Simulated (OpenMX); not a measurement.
**SiO₂: 7 runs along one coordinate**

System: SiO₂ (I-42d, 6 atoms in the cell).
Method: Kohn-Sham DFT of a periodic cell, LDA, OpenMX 2013 LDA set, no spin polarisation (OpenMX 3.8.5).

The 7 runs differ only in the geometry, by an even scaling of the cell at fixed fractional positions. The structure derives from a Materials Project entry.

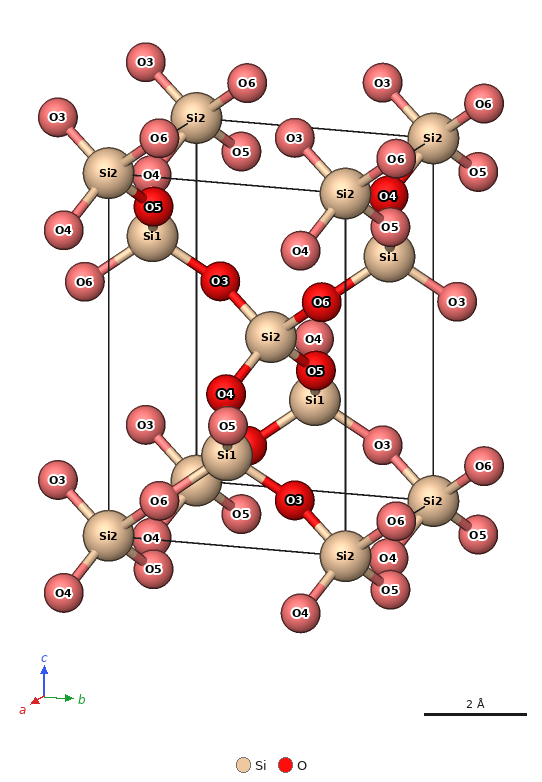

Figure 1. The structure of run 4 (ball-and-stick view of the cell 2 times as large as that of the calculation, set on its symmetry axes, seen slightly off an axis; neighbours outside the cell are drawn fainter; atoms are numbered from 1 in the order of the input). An atom can appear more than once, as a periodic image.

## Input of run 4
```
System.CurrrentDirectory             ./
System.Name                          SiO2
DATA.PATH                            ./DFT_DATA13
level.of.stdout                      1
level.of.fileout                     0
Species.Number                       2
<Definition.of.Atomic.Species
  Si  Si7.0-s2p2d1           Si_CA13
  O   O6.0-s2p2d1            O_CA13
Definition.of.Atomic.Species>

Atoms.Number                         6
Atoms.SpeciesAndCoordinates.Unit     FRAC
<Atoms.SpeciesAndCoordinates
    1  Si    0.7500000000    0.2500000000    0.5000000000   2.000  2.000
    2  Si    0.0000000000    0.0000000000    0.0000000000   2.000  2.000
    3  O     0.8750000000    0.0282138700    0.6532138700   3.000  3.000
    4  O     0.7782138700    0.1250000000    0.1532138700   3.000  3.000
    5  O     0.9717861300    0.6250000000    0.8467861300   3.000  3.000
    6  O     0.3750000000    0.2217861300    0.3467861300   3.000  3.000
Atoms.SpeciesAndCoordinates>

Atoms.UnitVectors.Unit               Ang
<Atoms.UnitVectors
    -2.4772904627    2.4772904627    3.6556712422
     2.4772904627   -2.4772904627    3.6556712422
     2.4772904627    2.4772904627   -3.6556712422
Atoms.UnitVectors>

scf.XcType                           LDA
scf.SpinPolarization                 off
scf.ElectronicTemperature            580.226
scf.energycutoff                     400.0
scf.maxIter                          100
scf.EigenvalueSolver                 band
scf.Kgrid                            9 9 9
scf.Mixing.Type                      rmm-diisk
scf.Init.Mixing.Weight               0.05
scf.Min.Mixing.Weight                0.001
scf.Max.Mixing.Weight                0.3
scf.Mixing.History                   25
scf.Mixing.StartPulay                8
scf.criterion                        1.0e-8
scf.stress.tensor                    on
MD.Type                              nomd
Band.dispersion                      on
Band.Nkpath                          11
<Band.kpath
    8   0.000000  0.000000  0.000000    0.000000  0.000000  0.500000  G X
    4   0.000000  0.000000  0.500000   -0.229609  0.229609  0.500000  X Y
    4  -0.229609  0.229609  0.500000   -0.364805  0.364805  0.364805  Y S
    9  -0.364805  0.364805  0.364805    0.000000  0.000000  0.000000  S G
    8   0.000000  0.000000  0.000000    0.500000  0.500000 -0.500000  G Z
    4   0.500000  0.500000 -0.500000    0.364805  0.635195 -0.364805  Z S1
    5   0.364805  0.635195 -0.364805    0.000000  0.500000  0.000000  S1 N
    6   0.000000  0.500000  0.000000    0.250000  0.250000  0.250000  N P
    6   0.250000  0.250000  0.250000    0.500000  0.500000 -0.229609  P Y1
    5   0.500000  0.500000 -0.229609    0.500000  0.500000 -0.500000  Y1 Z
    4   0.000000  0.000000  0.500000    0.250000  0.250000  0.250000  X P
Band.kpath>
```

Command:
```bash
openmx SiO2.dat -nt 1 > SiO2.std
```

Lattice vectors (Å) and fractional positions of run 4:
```
  -2.477290    2.477290    3.655671
   2.477290   -2.477290    3.655671
   2.477290    2.477290   -3.655671
Si  0.750000  0.250000  0.500000
Si  0.000000  0.000000  0.000000
O   0.875000  0.028214  0.653214
O   0.778214  0.125000  0.153214
O   0.971786  0.625000  0.846786
O   0.375000  0.221786  0.346786
```

Run 6 has the same physical settings and fractional positions; its lattice vectors (Å) are:
```
  -2.509890    2.509890    3.703778
   2.509890   -2.509890    3.703778
   2.509890    2.509890   -3.703778
```

## Results, with one run withheld

| run | volume per atom (Å³) | free energy per atom, from the lowest run given (meV) | gap on the mesh (eV) |
| --- | --- | --- | --- |
| 1 | 14.059 | 43.20 | 6.64 |
| 2 | 14.358 | 21.66 | 6.52 |
| 3 | 14.657 | 7.75 | 6.40 |
| 4 | 14.956 | 0.74 | 6.26 |
| 5 | 15.256 | 0.00 | 6.13 |
| 6 | 15.555 | ? | ? |
| 7 | 15.854 | 14.97 | 5.84 |

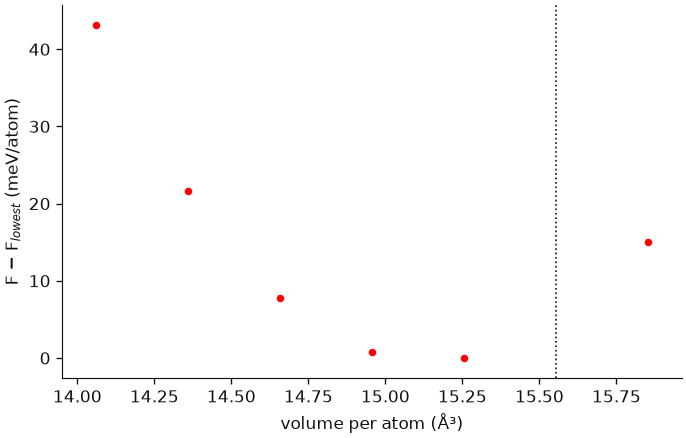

Figure 2. Free energy per atom of the runs given; the dotted line marks run 6.

What should run 6 give?

A cubic polynomial in V^(−2/3) (the Birch–Murnaghan form), fitted to the 6 runs given, misses them by under 0.01 meV per atom. With x = V^(−2/3) − 0.16561 Å⁻², it reads F = 2.7311 + 2828.8 x + 6.3472e+05 x² + 30870 x³ (meV per atom). At run 6 it gives 4.92 meV per atom, and the run itself gives 4.92. The fit has its minimum at 15.142 Å³ per atom, where V d²F/dV² gives 159 GPa. Cell shape and fractional positions are held, so this is the stiffness under even scaling; the relaxed bulk modulus wasn't computed. The gap on the mesh goes, without turning, from 6.64 eV in run 1 to 5.84 eV in run 7; run 6 has 5.99 eV. These are gaps of this functional on this mesh, which can miss the band edges; they aren't the measured gap.

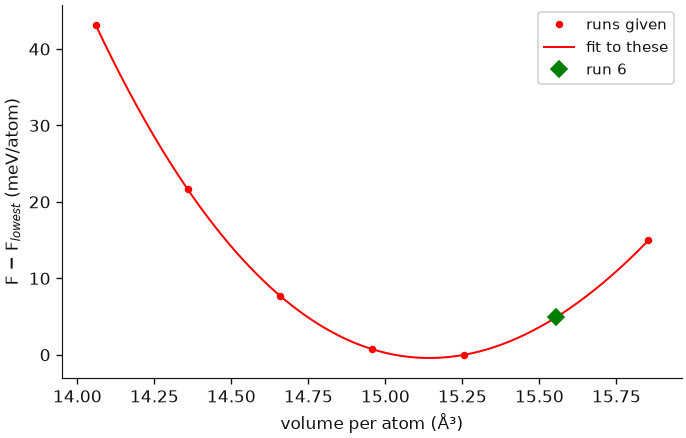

Figure 3. The fit and the withheld run.

## Some lines of the output (run 6)
```
[...]
  Cell_Volume =    629.811855691896 (Bohr^3)
        Total energy (Hartree) at MD = 1
   kloop=0
   kloop=1
   kloop=364
```

Notes: With a small basis of atomic orbitals these values can differ much from converged plane-wave results.

Wall-clock times with 6 atoms in the input: LDA single point (6 runs), 2.7 to 2.8 min each; LDA band structure, 2.9 min. They ran on one thread of Arm Neoverse V1. Each time covers all that its run computed. The hosts were shared with other jobs, which can slow a run.
